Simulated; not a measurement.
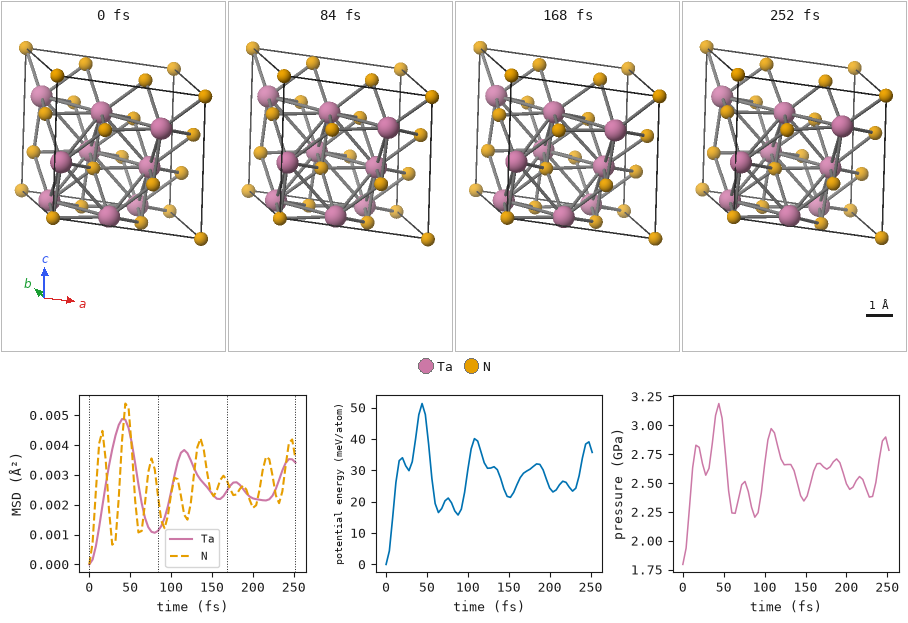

Molecular dynamics of an 18-atom cell of TaN (set up in P-6m2), 252 fs long. Frames and the history of the run. A ball-and-stick model of the simulation cell, seen slightly off an axis. Bonds to atoms that aren't drawn are left out.

Method: DFT PBE, scalar-relativistic, plane waves, PAW. Settings: plane-wave cutoff 420 eV; k-point mesh 2 × 2 × 2; Fermi-Dirac smearing 0.05 eV; volume 1.01 times that of the reference cell; constant energy (NVE); velocities drawn for 450 K; time step 4 fs.

What happens in this trajectory?

Answer. Root-mean-square distances from the starting positions over the second half, with the common drift of all atoms taken out: N 0.05 Å, Ta 0.05 Å. That is small against the typical shortest distance between atoms in the first frame, about 2.2 Å: the atoms vibrate about their sites and the arrangement holds. The mean temperature in the second half is 224 K (standard deviation 36 K). The first frame carries almost no forces, so kinetic energy first flows into potential energy: the temperature drops from 450 to 178 K within 20 fs, and without a thermostat its mean stays below the start. The potential energy in the second half lies on average 28.2 meV per atom above the first frame. The mean pressure there is 2.6 GPa. The total energy stays between 0 and 1 meV per atom of its start. A straight-line fit has a slope that amounts to +0.059 meV per atom over 252 fs (0.2 % of the mean kinetic energy), and the ripple about it is 2.1 % of the kinetic energy's fluctuation. That is tolerable for a short run, though not tight (an offset or drift over 2 % of the kinetic energy, or a ripple over 7 %). The time step of 4 fs is long for the fastest vibrations here (lightest element nitrogen).

Time and hardware: the PBE dynamics run behind this (18 atoms in its input) needed 1.8 min of wall time on 4 threads of Arm Neoverse V2. The command was `dft run input.yaml --threads 4 --pin off --max-ram 5120MiB --backend cpu --events-out ev --progress --plain --runs-dir out`. The host was shared, so the time is rough. The program was a development build.
